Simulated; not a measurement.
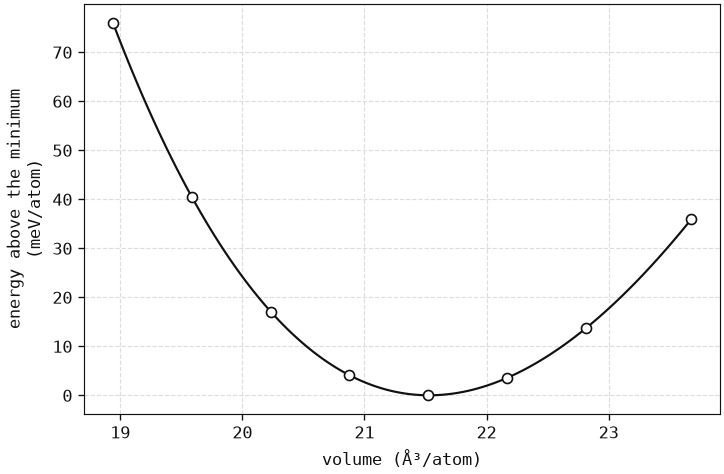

Plotted: energy above the minimum against volume.

How it was computed, with an electronic-structure code: third-order Birch-Murnaghan fit to density functional energies at scaled volumes of the given relaxed cell, shape and atoms relaxed at each volume (as far as symmetry leaves them free); energies count from the fitted minimum; plane waves with PAW datasets, Γ-centred k mesh. Level: r2SCAN, no spin polarisation.

Q: For which of these solids was it computed?
A. YSi₂Os₂, I4/mmm (No. 139)
B. CaAl₂Ge₂, P-3m1 (No. 164)
C. SiS₂, I-42d (No. 122)

A: B, CaAl₂Ge₂: energy above the minimum from 0.0 meV/atom to 76.0 meV/atom, V0 21.53 Å³/atom, B0 63.1 GPa. The others give: YSi₂Os₂, energy above the minimum from −0.1 meV/atom to 170.6 meV/atom, V0 16.69 Å³/atom, B0 173 GPa; SiS₂, energy above the minimum from 0.0 meV/atom to 35.2 meV/atom, V0 22.36 Å³/atom, B0 28.2 GPa.

Timing: 24 of the runs behind this (inputs of 5 to 6 atoms) took 37 s to 4 min of wall time each (median 3.1 min), on 1 to 2 threads of Arm Neoverse V1 or virtual AMD Turin (Zen 5). The hosts were shared, and the program was a development build.
